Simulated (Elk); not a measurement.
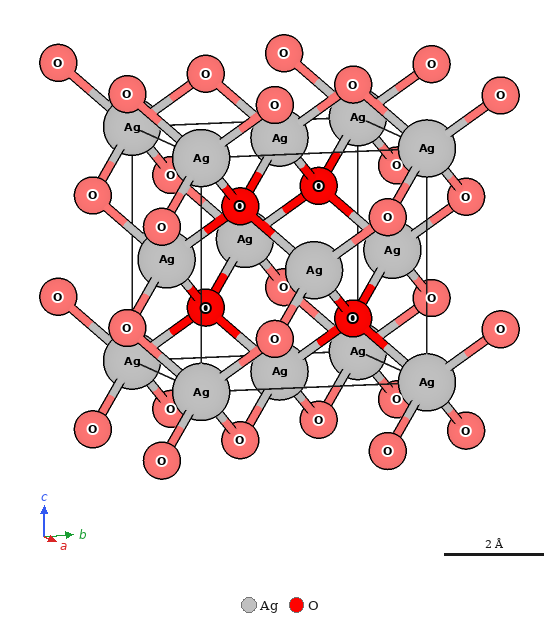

Fig. 1: The input geometry (ball-and-stick view of the cell of the calculation, seen slightly off an axis; neighbours outside the cell are drawn fainter). An atom can appear more than once, as a periodic image.

Run report: AgO, single-point calculation

The run: single-point calculation of AgO (F-43m, 8 atoms in the cell). Method and program: DFT, PBE, all-electron APW+lo, core hole, Dirac cores, scalar-relativistic bands, no spin polarisation (Elk 11.2.3 (patched build)).

The structure derives from an entry of the Crystallography Open Database. It belongs to a series of runs on one base structure; here: hole of 0.5 electron in 1s of atom 5 (O).

## Input (elk.in)
```
tasks
  0

xctype
  20

rgkmax
  7.0

gmaxvr
  12.0

lmaxapw
  8

lmaxo
  6

lmaxi
  3

nrmtscf
  1.5

nempty
  5

epspot
  1e-06

epsengy
  1e-05

maxscl
  120

lradstp
  4

swidth
  0.001

sppath
  './'

avec
  9.10092101620 0.00000000000 0.00000000000
  0.00000000000 9.10092101620 0.00000000000
  0.00000000000 0.00000000000 9.10092101620

atoms
  3
  'Ag.in'
  4
  0.000000000000 0.000000000000 0.000000000000   0.000 0.000 0.000
  0.500000000000 0.500000000000 0.000000000000   0.000 0.000 0.000
  0.500000000000 0.000000000000 0.500000000000   0.000 0.000 0.000
  0.000000000000 0.500000000000 0.500000000000   0.000 0.000 0.000
  'O_h1.in'
  1
  0.250000000000 0.250000000000 0.250000000000   0.000 0.000 0.000
  'O.in'
  3
  0.750000000000 0.750000000000 0.250000000000   0.000 0.000 0.000
  0.750000000000 0.250000000000 0.750000000000   0.000 0.000 0.000
  0.250000000000 0.750000000000 0.750000000000   0.000 0.000 0.000

ngridk
  5 5 5
```

Command:
```bash
OMP_NUM_THREADS=2 elk
```

## Standard output
```
┌─────────────────────────────────┐
│ Elk code version 11.2.3 started │
└─────────────────────────────────┘

Info(readinput): the functional depends on the density's gradient
 twice the muffin-tin radial points are taken where nrmtscf is not given

┌──────────────────┐
│ Current task : 0 │
└──────────────────┘

Info(findsymcrys): atomic basis shift (lattice) :
  0.7500000000      0.7500000000      0.7500000000
See GEOMETRY.OUT for new atomic positions

┌──────────────────┐
│ Elk code stopped │
└──────────────────┘
```

## INFO.OUT (set-up, first and last loops)
```
┌─────────────────────────┐
│ Elk code version 11.2.3 │
└─────────────────────────┘

All units are atomic (Hartree, Bohr, etc.)

┌─────────────────────────────────────────────────┐
│ Ground-state run starting from atomic densities │
└─────────────────────────────────────────────────┘

Lattice vectors :
   9.100921016       0.000000000       0.000000000
   0.000000000       9.100921016       0.000000000
   0.000000000       0.000000000       9.100921016

Reciprocal lattice vectors :
  0.6903900491       0.000000000       0.000000000
   0.000000000      0.6903900491       0.000000000
   0.000000000       0.000000000      0.6903900491

Unit cell volume      :    753.7998312
Brillouin zone volume :   0.3290664221

Muffin-tin inner radius fraction :   0.1000000000E-01

Nuclei treated as point charges

Species : 1 (Ag)
 parameters loaded from : Ag.in
 name : silver
 nuclear charge    :   -47.00000000
 electronic charge :    47.00000000
 atomic mass :    196631.6998
 muffin-tin radius :    2.210000000
 number of radial points in muffin-tin :    897
 inner part over the whole radius :   0.9641445703E-02
 number on inner part of muffin-tin    :    641
 approximate nuclear radius :   0.8648227117E-04
 number of mesh points to nuclear radius :    337
 atomic positions (lattice), magnetic fields (Cartesian) :
  1 :   0.75000000  0.75000000  0.75000000    0.00000000  0.00000000  0.00000000
  2 :   0.25000000  0.25000000  0.75000000    0.00000000  0.00000000  0.00000000
  3 :   0.25000000  0.75000000  0.25000000    0.00000000  0.00000000  0.00000000
  4 :   0.75000000  0.25000000  0.25000000    0.00000000  0.00000000  0.00000000

Species : 2 (O_h1)
 parameters loaded from : O_h1.in
 name : oxygen
 nuclear charge    :   -8.000000000
 electronic charge :    8.000000000
 atomic mass :    29165.12205
 muffin-tin radius :    1.530000000
 number of radial points in muffin-tin :    449
 inner part over the whole radius :   0.9230378597E-02
 number on inner part of muffin-tin    :    309
 approximate nuclear radius :   0.5115538663E-04
 number of mesh points to nuclear radius :    141
 atomic positions (lattice), magnetic fields (Cartesian) :
  1 :   0.00000000  0.00000000  0.00000000    0.00000000  0.00000000  0.00000000

Species : 3 (O)
 parameters loaded from : O.in
 name : oxygen
 nuclear charge    :   -8.000000000
 electronic charge :    8.000000000
 atomic mass :    29165.12205
 muffin-tin radius :    1.530000000
 number of radial points in muffin-tin :    449
 inner part over the whole radius :   0.9230378597E-02
 number on inner part of muffin-tin    :    309
 approximate nuclear radius :   0.5115538663E-04
 number of mesh points to nuclear radius :    141
 atomic positions (lattice), magnetic fields (Cartesian) :
  1 :   0.50000000  0.50000000  0.00000000    0.00000000  0.00000000  0.00000000
  2 :   0.50000000  0.00000000  0.50000000    0.00000000  0.00000000  0.00000000
  3 :   0.00000000  0.50000000  0.50000000    0.00000000  0.00000000  0.00000000

Total number of atoms per unit cell :    8
Total muffin-tin volume :    240.8627755
 ratio of muffin-tin to unit cell volume :   0.3195314798

Spin treatment :
 spin-unpolarised

Number of Bravais lattice symmetries :   48
Number of crystal symmetries         :   24
Crystal has no inversion symmetry
Complex Hermitian eigensolver will be used

k-point grid :      5     5     5
k-point offset :    0.000000000       0.000000000       0.000000000
k-point set is reduced with full crystal symmetry group
Total number of k-points :       14

Muffin-tin radius times maximum |G+k| :    7.000000000
 using average radius
Maximum |G+k| for APW functions       :    3.743315508
Maximum (1/2)|G+k|²                   :    7.006205496
Maximum |G| for potential and density :    12.00000000
Constant for pseudocharge density :    7
 order of it for each species :   14  14  14
 order of it for pair densities of each species (exact exchange by exxq0 0: 14) :   14   5   5
Radial integration step length :    4

G-vector grid sizes :     35    35    35
Number of G-vectors :    22119

Maximum angular momentum used for
 APW functions            :    8
 outer part of muffin-tin :    6
 inner part of muffin-tin :    3

Total nuclear charge    :   -220.0000000
Total core charge       :    119.5000000
Total valence charge    :    100.5000000
Total excess charge     :    0.000000000
Total electronic charge :    220.0000000

Effective Wigner radius, rₛ :   0.9352224322

Number of empty states         :     40
Total number of valence states :     91
Total number of core states    :    120

Third-order local-orbitals added for an l without core states : T
Total number of local-orbitals :    104

Exchange-correlation functional :     20     0     0
 Perdew-Burke-Ernzerhof, Phys. Rev. Lett. 77, 3865 (1996)
 gradient requirement :    1
 generalised gradient approximation (GGA)

Smearing type :    3
 Fermi-Dirac
Smearing width :   0.1000000000E-02
Effective electronic temperature (K) :    315.7750248

Mixing type :    3
 Broyden mixing, J. Phys. A: Math. Gen. 17, L317 (1984)

Kohn-Sham potential initialised from atomic data

┌──────────────────────────────┐
│ Self-consistent loop started │
└──────────────────────────────┘

┌─────────────────┐
│ Loop number : 1 │
└─────────────────┘

Energies :
 Fermi                       :     0.77805842991074E-01
 sum of occupied eigenvalues :     -12898.371983090
 electron kinetic            :      22529.546887652
 core electron kinetic       :      21689.167579701
 Coulomb                     :     -43460.466191958
 Coulomb potential           :     -34629.229609646
 nuclear-nuclear             :     -2422.7100584315
 electron-nuclear            :     -47500.536249014
 Hartree                     :      6462.7801154875
 Madelung                    :     -26145.851387135
 xc potential                :     -798.68926109641
 exchange                    :     -619.57609036074
 correlation                 :     -11.136620994734
 electron entropic           :    -0.10101783668422E-02
 total energy                :     -21561.633025839

Charges :
 core                        :    119.5000000
 valence                     :    100.5000000
 interstitial                :    12.36516098
 muffin-tins (core leakage)
  species : 1 (Ag)
   atom 1                    :    44.47213379     ( -0.1037562534E-05)
   atom 2                    :    44.47213379     ( -0.1037562534E-05)
   atom 3                    :    44.47213379     ( -0.1037562534E-05)
   atom 4                    :    44.47213379     ( -0.1037562534E-05)
  species : 2 (O_h1)
   atom 1                    :    7.435118583     ( -0.5752724801E-06)
  species : 3 (O)
   atom 1                    :    7.437061762     ( -0.6637054621E-06)
   atom 2                    :    7.437061762     ( -0.6637054621E-06)
   atom 3                    :    7.437061762     ( -0.6637054621E-06)
 total in muffin-tins        :    207.6348390
 total calculated charge     :    220.0026329
 total charge                :    220.0000000
 error                       :   0.2632864163E-02

┌─────────────────┐
│ Loop number : 2 │
└─────────────────┘

Energies :
 Fermi                       :     0.78109871531975E-01
 sum of occupied eigenvalues :     -12898.560352271
 electron kinetic            :      22529.427406124
 core electron kinetic       :      21688.566691643
 Coulomb                     :     -43461.150203571
 Coulomb potential           :     -34628.326605958
 nuclear-nuclear             :     -2422.7100584315
 electron-nuclear            :     -47502.815545807
 Hartree                     :      6464.3754006672
 Madelung                    :     -26146.986900592
 xc potential                :     -799.66115243677
 exchange                    :     -619.59794955086
 correlation                 :     -11.137924356644
 electron entropic           :    -0.98319229202299E-03
 total energy                :     -21562.459654547

Charges :
 core                        :    119.5000000
 valence                     :    100.5000000
 interstitial                :    12.36923197
 muffin-tins (core leakage)
  species : 1 (Ag)
   atom 1                    :    44.48873084     ( -0.1037673272E-05)
   atom 2                    :    44.48873084     ( -0.1037673272E-05)
   atom 3                    :    44.48873084     ( -0.1037673272E-05)
   atom 4                    :    44.48873084     ( -0.1037673272E-05)
  species : 2 (O_h1)
   atom 1                    :    7.423005641     ( -0.5751221468E-06)
  species : 3 (O)
   atom 1                    :    7.417613003     ( -0.6633451135E-06)
   atom 2                    :    7.417613003     ( -0.6633451135E-06)
   atom 3                    :    7.417613003     ( -0.6633451135E-06)
 total in muffin-tins        :    207.6307680
 total calculated charge     :    220.0026364
 total charge                :    220.0000000
 error                       :   0.2636435378E-02

RMS change in Kohn-Sham potential (target) :   0.9932850560     (  0.1000000000E-05)
Absolute change in total energy (target)   :   0.8266287077     (  0.1000000000E-04)

[... loops left out ...]

┌──────────────────┐
│ Loop number : 19 │
└──────────────────┘

Energies :
 Fermi                       :     0.19789176928125
 sum of occupied eigenvalues :     -12877.864099963
 electron kinetic            :      22545.066957434
 core electron kinetic       :      21687.378558694
 Coulomb                     :     -43474.123890019
 Coulomb potential           :     -34600.051694790
 nuclear-nuclear             :     -2422.7100584315
 electron-nuclear            :     -47557.162040719
 Hartree                     :      6505.7482091311
 Madelung                    :     -26174.098042624
 xc potential                :     -822.87936260728
 exchange                    :     -620.01317861104
 correlation                 :     -11.175628141637
 electron entropic           :    -0.55341332566188E-03
 total energy                :     -21560.246292751

Charges :
 core                        :    119.5000000
 valence                     :    100.5000000
 interstitial                :    12.51280365
 muffin-tins (core leakage)
  species : 1 (Ag)
   atom 1                    :    44.99061477     ( -0.1038946561E-05)
   atom 2                    :    44.99061477     ( -0.1038946561E-05)
   atom 3                    :    44.99061477     ( -0.1038946561E-05)
   atom 4                    :    44.99061477     ( -0.1038946561E-05)
  species : 2 (O_h1)
   atom 1                    :    6.981141565     ( -0.5722744585E-06)
  species : 3 (O)
   atom 1                    :    6.847865239     ( -0.6582507734E-06)
   atom 2                    :    6.847865239     ( -0.6582507734E-06)
   atom 3                    :    6.847865239     ( -0.6582507734E-06)
 total in muffin-tins        :    207.4871963
 total calculated charge     :    220.0024935
 total charge                :    220.0000000
 error                       :   0.2493480552E-02

RMS change in Kohn-Sham potential (target) :   0.9468822612E-07 (  0.1000000000E-05)
Absolute change in total energy (target)   :   0.3083525371E-05 (  0.1000000000E-04)

Convergence targets achieved

┌──────────────────┐
│ Loop number : 20 │
└──────────────────┘

Energies :
 Fermi                       :     0.19789175594978
 sum of occupied eigenvalues :     -12877.864103352
 electron kinetic            :      22545.066956124
 core electron kinetic       :      21687.378558635
 Coulomb                     :     -43474.123890941
 Coulomb potential           :     -34600.051696371
 nuclear-nuclear             :     -2422.7100584315
 electron-nuclear            :     -47557.162040858
 Hartree                     :      6505.7482083490
 Madelung                    :     -26174.098042755
 xc potential                :     -822.87936310495
 exchange                    :     -620.01317858470
 correlation                 :     -11.175628149106
 electron entropic           :    -0.55341324986171E-03
 total energy                :     -21560.246294964

Charges :
 core                        :    119.5000000
 valence                     :    100.5000000
 interstitial                :    12.51280368
 muffin-tins (core leakage)
  species : 1 (Ag)
   atom 1                    :    44.99061475     ( -0.1038945737E-05)
   atom 2                    :    44.99061475     ( -0.1038945737E-05)
   atom 3                    :    44.99061475     ( -0.1038945737E-05)
   atom 4                    :    44.99061475     ( -0.1038945737E-05)
  species : 2 (O_h1)
   atom 1                    :    6.981141438     ( -0.5722743157E-06)
  species : 3 (O)
   atom 1                    :    6.847865293     ( -0.6582504510E-06)
   atom 2                    :    6.847865293     ( -0.6582504510E-06)
   atom 3                    :    6.847865293     ( -0.6582504510E-06)
 total in muffin-tins        :    207.4871963
 total calculated charge     :    220.0024935
 total charge                :    220.0000000
 error                       :   0.2493480835E-02

┌──────────────────────────────┐
│ Self-consistent loop stopped │
└──────────────────────────────┘

Wrote STATE.OUT
```

## File EVALCORE.OUT
```
Species :    1 (Ag), atom :    1
 n =  1, l =  0, k =  1 :   -930.0021494
 n =  2, l =  0, k =  1 :   -136.6032694
 n =  2, l =  1, k =  1 :   -126.9173748
 n =  2, l =  1, k =  2 :   -120.4738480
 n =  3, l =  0, k =  1 :   -24.76225633
 n =  3, l =  1, k =  1 :   -20.90982648
 n =  3, l =  1, k =  2 :   -19.77261503
 n =  3, l =  2, k =  2 :   -12.95489584
 n =  3, l =  2, k =  3 :   -12.72587588

Species :    1 (Ag), atom :    2
 n =  1, l =  0, k =  1 :   -930.0021494
 n =  2, l =  0, k =  1 :   -136.6032694
 n =  2, l =  1, k =  1 :   -126.9173748
 n =  2, l =  1, k =  2 :   -120.4738480
 n =  3, l =  0, k =  1 :   -24.76225633
 n =  3, l =  1, k =  1 :   -20.90982648
 n =  3, l =  1, k =  2 :   -19.77261503
 n =  3, l =  2, k =  2 :   -12.95489584
 n =  3, l =  2, k =  3 :   -12.72587588

Species :    1 (Ag), atom :    3
 n =  1, l =  0, k =  1 :   -930.0021494
 n =  2, l =  0, k =  1 :   -136.6032694
 n =  2, l =  1, k =  1 :   -126.9173748
 n =  2, l =  1, k =  2 :   -120.4738480
 n =  3, l =  0, k =  1 :   -24.76225633
 n =  3, l =  1, k =  1 :   -20.90982648
 n =  3, l =  1, k =  2 :   -19.77261503
 n =  3, l =  2, k =  2 :   -12.95489584
 n =  3, l =  2, k =  3 :   -12.72587588

Species :    1 (Ag), atom :    4
 n =  1, l =  0, k =  1 :   -930.0021494
 n =  2, l =  0, k =  1 :   -136.6032694
 n =  2, l =  1, k =  1 :   -126.9173748
 n =  2, l =  1, k =  2 :   -120.4738480
 n =  3, l =  0, k =  1 :   -24.76225633
 n =  3, l =  1, k =  1 :   -20.90982648
 n =  3, l =  1, k =  2 :   -19.77261503
 n =  3, l =  2, k =  2 :   -12.95489584
 n =  3, l =  2, k =  3 :   -12.72587588

Species :    2 (O_h1), atom :    1
 n =  1, l =  0, k =  1 :   -19.51984254

Species :    3 (O), atom :    1
 n =  1, l =  0, k =  1 :   -18.40950505

Species :    3 (O), atom :    2
 n =  1, l =  0, k =  1 :   -18.40950505

Species :    3 (O), atom :    3
 n =  1, l =  0, k =  1 :   -18.40950505
```

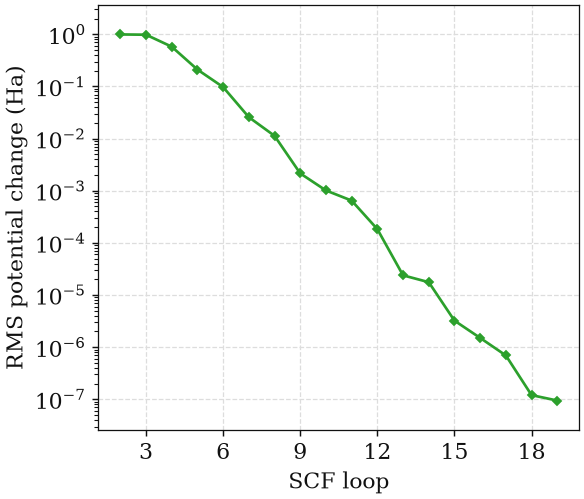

Fig. 2: Convergence of the self-consistent field: RMS potential change against the SCF loop. The residual falls at every step.

## Results in brief

- outcome: converged
- space group (tolerance 0.01 Å): F-43m (216)
- total energy: −21560.246295 hartree
- Fermi energy: 0.197892 hartree
- hardware: 2 threads of Intel Xeon (Granite Rapids), 32 GiB of memory available, shared host
- wall time: 60 s (CPU time 1.9 min)
- peak memory: 0.15 GiB
